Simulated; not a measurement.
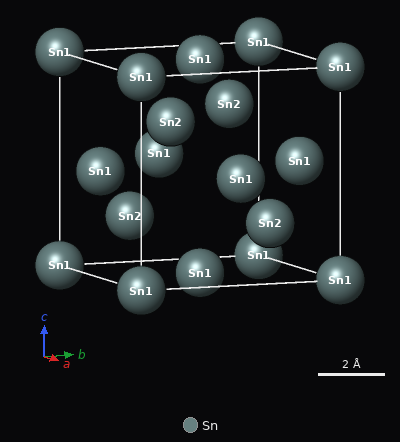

The input geometry of run A (spheres-only view of the cell 4 times as large as that of the calculation, set on its symmetry axes, seen slightly off an axis; atoms are numbered from 1 in the order of the input).

## From Sn to Si

System: Sn (Fd-3m, 2 atoms in the cell).
Method of run A: DFT r2SCAN, scalar-relativistic, plane waves, PAW, no spin polarisation.
System of run B: Si (Fd-3m, 2 atoms in the cell).

On run A: The structure derives from a Materials Project entry. On run B: The structure was made by swapping elements on the sites of another compound; it need not be a known phase. It belongs to a series of runs on one base structure; here: Sn -> Si on all its sites. Text and figures count atoms from 1; the logs count them from 0 in places.

Input file, run A:
```yaml
crystal:
  lattice:
    - [0.0, 3.284986997, 3.284986997]
    - [3.284986997, 0.0, 3.284986997]
    - [3.284986997, 3.284986997, 0.0]
  atoms:
    - { symbol: Sn, position: [0.0, 0.0, 0.0] }
    - { symbol: Sn, position: [0.25, 0.25, 0.25] }
basis:
  ecutwfc: 500
kpoints:
  mp_grid: { grid: [6, 6, 6] }
hamiltonian:
  xc: r2scan
scf:
  occupations: { method: gaussian, width: 0.1 }
output:
  forces: true
  stress: true
  eigenvalues: true
```

Launched with:
```bash
dft run input.yaml --threads 1 --pin off --max-ram 2560MiB --backend cpu --events-out ev --progress --plain --runs-dir out
```

Hardware: 1 thread of Oxide Virtual Turin-like (Zen 5), 32 GiB of memory available, shared host.

Output, shortened to warnings, some set-up lines, iterations and results (run A):
```
Basis set: ecut = 500 eV, 1807 PW (Γ), exchange–correlation on 144×144×144 points (64 copies of the dense FFT grid, shifted against one another)
Symmetry: 48 space group operations
k-points: 16 of 216
Initial density: superposition of atomic densities (neutral atoms: chi_scale 0, normalization atom), corrected by the library's trained network
[...]
SCF iter   1: F=—  HF=-12077.240794 eV  |F-HF|=—  |Δ(HF+E_count)|=         —  Δρ=4.99e-3  dr2=7.18e-3  dr2_τ=4.55e-3  ethr=1.77e-3  ⟨swp⟩=5.9  Hψ=1525  notcnv=0
SCF iter   2: F=—  HF=-12077.248562 eV  |F-HF|=—  |Δ(HF+E_count)|=   7.77e-3  Δρ=1.88e-3  dr2=1.12e-3  dr2_τ=2.30e-5  ethr=2.56e-5  ⟨swp⟩=2.0  Hψ=688  notcnv=0
SCF iter   3: F=—  HF=-12077.248820 eV  |F-HF|=—  |Δ(HF+E_count)|=   2.59e-4  Δρ=6.87e-4  dr2=1.55e-4  dr2_τ=5.35e-6  ethr=4.00e-6  ⟨swp⟩=2.4  Hψ=517  notcnv=0
SCF iter   4: F=—  HF=-12077.248790 eV  |F-HF|=—  |Δ(HF+E_count)|=   3.00e-5  Δρ=7.34e-5  dr2=2.49e-6  dr2_τ=8.40e-8  ethr=5.54e-7  ⟨swp⟩=2.6  Hψ=520  notcnv=0
SCF iter   5: F=—  HF=-12077.248786 eV  |F-HF|=—  |Δ(HF+E_count)|=   4.67e-6  Δρ=7.31e-6  dr2=1.61e-8  dr2_τ=5.52e-10  ethr=8.89e-9  ⟨swp⟩=2.0  Hψ=514  notcnv=0
SCF iter   6: F=-12077.248786 eV  HF=-12077.248786 eV  |F-HF|=5.09e-11  |Δ(HF+E_count)|=   2.35e-8  Δρ=7.16e-7  dr2=3.07e-10  dr2_τ=2.28e-11  ethr=5.77e-11  ⟨swp⟩=3.4  …
SCF 1 converged in 6 iterations: F = -12077.248786 eV  dr2 = 3.07e-10
SCF converged after 6 iterations
Free energy (F): -12077.248786 eV
Harris-Foulkes:  -12077.248786 eV  (|F-HF|=5.09e-11)
Internal energy: -12077.247338 eV  (E = F + TS)
E sigma→0 (E₀):  -12077.248062 eV
Entropy (-TS):   -0.001448 eV (-0.724 meV/atom)
Fermi energy:    7.296909 eV
--- Per-component energies (eV) ---
  E_band       = -278.026268
  E_kinetic    = 373.295594
  E_local      = -2347.432612  (includes V_loc(G=0)·N_el)
  E_nonlocal   = -64.884943
  E_hartree    = 1344.336803
  E_xc         = -747.717980
  E_vxc        = -207.153009  (∫ρ·V_xc dr)
  E_paw        = -8322.253246  (= ΣΔE_a)
  E_vpaw       = -733.808765  (= ΣTr[D̂ρ^β])
  E_aug_tail   = -0.000001  (compensation charges beyond the density's cutoff)
  E_vtau       = 13.284675  (kinetic-family band-sum trace: ∫τ·v_τ [+ j·A + Jᵃ·Aᵃ] dr)
  E_ewald      = -2314.061594
  E_core_change = 1.470640  (= ΣΔE_core)
  E_smearing   = -0.001448  (= −TS)
  E_closure    = 0.000000  (closes the sum)
  Σ components = -12077.248786   (vs F -12077.248786, Δ=0.00e0)
--- Forces (eV/Å), atoms counted from 1 ---
  atom   1  Sn     0.00000000    -0.00000000     0.00000000
  atom   2  Sn     0.00000000     0.00000000    -0.00000000
  max |Σ_I F_I| component: 9.25e-18 eV/Å
--- Stress (GPa, compression-positive) ---
       -0.005227      -0.000000      -0.000000
       -0.000000      -0.005227      -0.000000
       -0.000000      -0.000000      -0.005227
  P = ⅓ Tr σ = -0.0052 GPa (-0.052 kbar)
```

For run B the input was changed thus:
```diff
-    - [0.0, 3.284986997, 3.284986997]
-    - [3.284986997, 0.0, 3.284986997]
-    - [3.284986997, 3.284986997, 0.0]
+    - [0.0, 2.8257244375, 2.8257244375]
+    - [2.8257244375, 0.0, 2.8257244375]
+    - [2.8257244375, 2.8257244375, 0.0]
-    - { symbol: Sn, position: [0.0, 0.0, 0.0] }
-    - { symbol: Sn, position: [0.25, 0.25, 0.25] }
+    - { symbol: Si, position: [0.0, 0.0, 0.0] }
+    - { symbol: Si, position: [0.25, 0.25, 0.25] }
```

How does run B compare with run A?

The total energies belong to different systems, so their difference says nothing on which is more stable or more accurate. A gap of 1.05 eV opens on the mesh, where run A has none. The pressure goes from −0.01 to −8.53 GPa. The volume per atom goes from 35.45 to 22.56 Å³. The number of SCF iterations is the same. The plane waves at Γ go from 1807 to 1139. On the same kind of shared host run B took about 0.34 times as long.

Output, shortened to warnings, some set-up lines, iterations and results (run B):
```
Basis set: ecut = 500 eV, 1139 PW (Γ), exchange–correlation on 120×120×120 points (64 copies of the dense FFT grid, shifted against one another)
Symmetry: 48 space group operations
k-points: 16 of 216
Initial density: superposition of atomic densities (neutral atoms: chi_scale 0, normalization atom), corrected by the library's trained network
[...]
SCF iter   1: F=—  HF=-1277.963558 eV  |F-HF|=—  |Δ(HF+E_count)|=         —  Δρ=3.23e-3  dr2=5.77e-3  dr2_τ=8.22e-3  ethr=1.77e-3  ⟨swp⟩=5.8  Hψ=1134  notcnv=0
SCF iter   2: F=—  HF=-1277.972146 eV  |F-HF|=—  |Δ(HF+E_count)|=   8.59e-3  Δρ=1.65e-3  dr2=1.14e-3  dr2_τ=4.43e-6  ethr=7.21e-5  ⟨swp⟩=2.8  Hψ=374  notcnv=0
SCF iter   3: F=—  HF=-1277.971986 eV  |F-HF|=—  |Δ(HF+E_count)|=   1.60e-4  Δρ=1.37e-4  dr2=5.54e-6  dr2_τ=3.27e-7  ethr=1.43e-5  ⟨swp⟩=2.0  Hψ=192  notcnv=0
SCF iter   4: F=—  HF=-1277.971991 eV  |F-HF|=—  |Δ(HF+E_count)|=   5.32e-6  Δρ=3.18e-5  dr2=2.33e-7  dr2_τ=4.20e-9  ethr=6.93e-8  ⟨swp⟩=2.4  Hψ=193  notcnv=0
SCF iter   5: F=-1277.971991 eV  HF=-1277.971991 eV  |F-HF|=1.37e-9  |Δ(HF+E_count)|=   2.07e-7  Δρ=2.81e-6  dr2=2.42e-9  dr2_τ=4.63e-11  ethr=2.92e-9  ⟨swp⟩=2.2  Hψ=191  …
SCF iter   6: F=-1277.971991 eV  HF=-1277.971991 eV  |F-HF|=2.71e-11  |Δ(HF+E_count)|=   1.70e-9  Δρ=1.99e-7  dr2=2.05e-11  dr2_τ=4.47e-13  ethr=3.03e-11  ⟨swp⟩=1.3  Hψ=433  …
SCF 1 converged in 6 iterations: F = -1277.971991 eV  dr2 = 2.05e-11
SCF converged after 6 iterations
Free energy (F): -1277.971991 eV
Harris-Foulkes:  -1277.971991 eV  (|F-HF|=2.71e-11)
Internal energy: -1277.971991 eV  (E = F + TS)
E sigma→0 (E₀):  -1277.971991 eV
Fermi energy:    5.485246 eV
--- Per-component energies (eV) ---
  E_band       = 0.056523
  E_kinetic    = 77.312944
  E_local      = -60.528567  (includes V_loc(G=0)·N_el)
  E_nonlocal   = 48.634963
  E_hartree    = 16.345501
  E_xc         = -101.354976
  E_vxc        = -97.243708  (∫ρ·V_xc dr)
  E_paw        = -1038.623772  (= ΣΔE_a)
  E_vpaw       = -4.638727  (= ΣTr[D̂ρ^β])
  E_aug_tail   = 0.000009  (compensation charges beyond the density's cutoff)
  E_vtau       = 3.828576  (kinetic-family band-sum trace: ∫τ·v_τ [+ j·A + Jᵃ·Aᵃ] dr)
  E_ewald      = -219.605227
  E_core_change = -0.152866  (= ΣΔE_core)
  E_smearing   = -0.000000  (= −TS)
  E_closure    = 0.000000  (closes the sum)
  Σ components = -1277.971991   (vs F -1277.971991, Δ=0.00e0)
--- Forces (eV/Å), atoms counted from 1 ---
  atom   1  Si     0.00000000     0.00000000     0.00000000
  atom   2  Si     0.00000000     0.00000000     0.00000000
  max |Σ_I F_I| component: 1.02e-16 eV/Å
--- Stress (GPa, compression-positive) ---
       -8.528904       0.000000      -0.000000
       -0.000000      -8.528904       0.000000
       -0.000000       0.000000      -8.528904
  P = ⅓ Tr σ = -8.5289 GPa (-85.289 kbar)
```

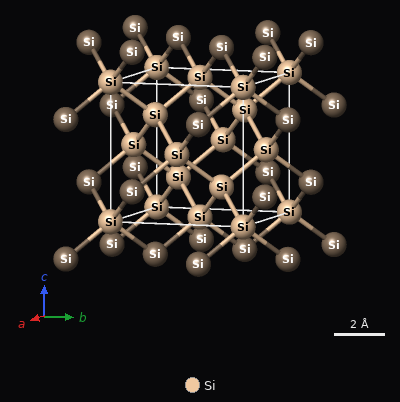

The input structure of run B (ball-and-stick view of the cell 4 times as large as that of the calculation, set on its symmetry axes, seen slightly off an axis; neighbours outside the cell are drawn fainter).

The two runs side by side:

| quantity | run A | run B |
| --- | --- | --- |
| outcome | converged | converged |
| free energy per atom (eV) | −6038.6244 | −638.9860 |
| energy per atom, smearing taken to zero (eV) | −6038.6240 | −638.9860 |
| gap on the mesh (eV) | 0.00 | 1.05 |
| pressure (GPa) | −0.01 | −8.53 |
| volume per atom (Å³) | 35.45 | 22.56 |
| largest force (eV/Å) | 0.000 | 0.000 |
| SCF iterations | 6 | 6 |
| irreducible k-points | 16 | 16 |
| plane waves at Γ | 1807 | 1139 |
| wall time (shared host) | 6.1 s | 2 s |

For run B: The cell is under a tension of 8.5 GPa at this level, so it is not at its volume of zero pressure.
